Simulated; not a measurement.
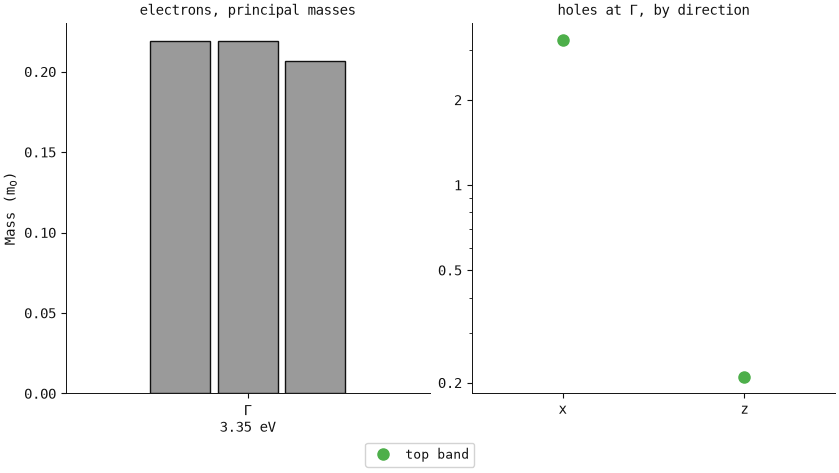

Effective masses at the band extrema of wurtzite MgSe, space group P6_3mc (No. 186), 4 atoms in the cell, in a cell relaxed beforehand (a = 4.222 Å, c = 6.814 Å (hexagonal axes)), in units of the free-electron mass, from finite differences of the levels. Left, the three principal masses of each conduction valley, with its energy above the valence top; right, the masses of the band at the valence top.

r2SCAN, built-in PAW set, no spin polarisation, no spin-orbit coupling, 6×6×4 k mesh, 500 eV cutoff.

What are the masses of the lowest valley?

It lies at Γ, 3.35 eV above the valence top, with one mass of 0.207 and two of 0.219. Its 1 equivalent valley gives a density-of-states mass N^(2/3) (m1 m2 m3)^(1/3) = 0.215.

How do the hole masses depend on direction?

Along x (in the plane) 3.26; along z (along c) 0.21.

Not shown: two further valence bands at Γ, 0.070 eV under the top. Spin-orbit coupling would mix bands so close.

Spin-orbit coupling is left out, which matters for Se. The PAW data sets were made with another functional. LDA, GGA and most meta-GGA functionals understate gaps. The usual form of MgSe is rocksalt. An understated gap makes light masses too light.

The run behind this (4 atoms in its input) took 33 s on one thread of Arm Neoverse V1, with a peak memory of 0.49 GiB. Command: `dft run input.yaml --threads 1 --pin off --max-ram 3072MiB --backend cpu --events-out ev --progress --plain --runs-dir out`. The host was shared, so the time is rough. The program was a development build.
